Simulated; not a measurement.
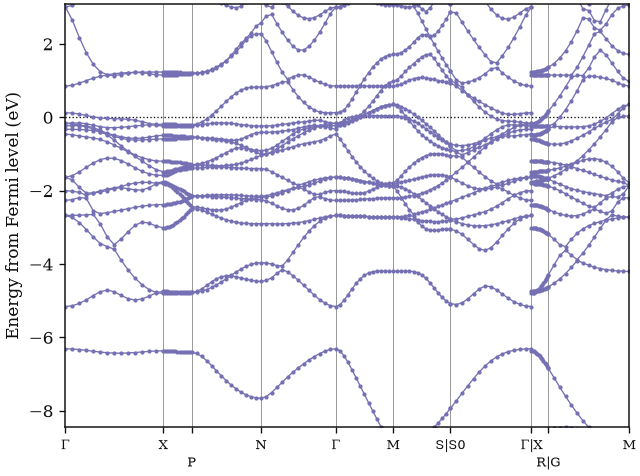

Band structure. Energies are counted from the Fermi level.

> Which Bravais lattice do the labels of the path belong to?

A body-centred tetragonal lattice: the path Γ–X–P–N–Γ–M–S|S0–Γ|X–R|G–M runs through the special points of its Brillouin zone.

The input:

```
crystal:
  lattice:
    - [-1.9789866456, 1.9789866456, 4.7705472888]
    - [1.9789866456, -1.9789866456, 4.7705472888]
    - [1.9789866456, 1.9789866456, -4.7705472888]
  atoms:
    - { symbol: "Y", position: [0.0, 0.0, 0.0] }
    - { symbol: Fe, position: [0.75, 0.25, 0.5] }
    - { symbol: Fe, position: [0.25, 0.75, 0.5] }
    - { symbol: Si, position: [0.6344923092, 0.6344923092, 0.0] }
    - { symbol: Si, position: [0.3655076908, 0.3655076908, 0.0] }
basis:
  ecutwfc: 420
kpoints:
  mp_grid: { grid: [12, 12, 12] }
  band_path:
    path:
      - [[0.0, 0.0, 0.0], [0.0, 0.0, 0.5], [0.25, 0.25, 0.25], [0.0, 0.5, 0.0], [0.0, 0.0, 0.0], [0.5, 0.5, -0.5], [0.29302187, 0.70697813, -0.29302187]]
      - [[-0.29302187, 0.29302187, 0.29302187], [0.0, 0.0, 0.0]]
      - [[0.0, 0.0, 0.5], [-0.08604375, 0.08604375, 0.5]]
      - [[0.5, 0.5, -0.08604375], [0.5, 0.5, -0.5]]
    npoints: 14
hamiltonian:
  xc: pbe
scf:
  occupations: { method: gaussian, width: 0.1 }
output:
  forces: true
  stress: true
  eigenvalues: true
  populations: true
  dos: { projected: true, de: 0.02, nscf_kmesh: { grid: [18, 18, 18] } }
  bader: true
```

> Metal, semiconductor or insulator?

A metal: bands cross the Fermi level along this path.

> Which levels at Γ lie nearest to the Fermi level?

At Γ the nearest levels lie 0.17 eV below and 0.13 eV above the Fermi level.

The run has no spin polarisation, so a magnetic state may lie lower.

Time and hardware: the PBE single point behind this (5 atoms in its input) took 2 min of wall time on one thread (processor not recorded). The program was a development build.
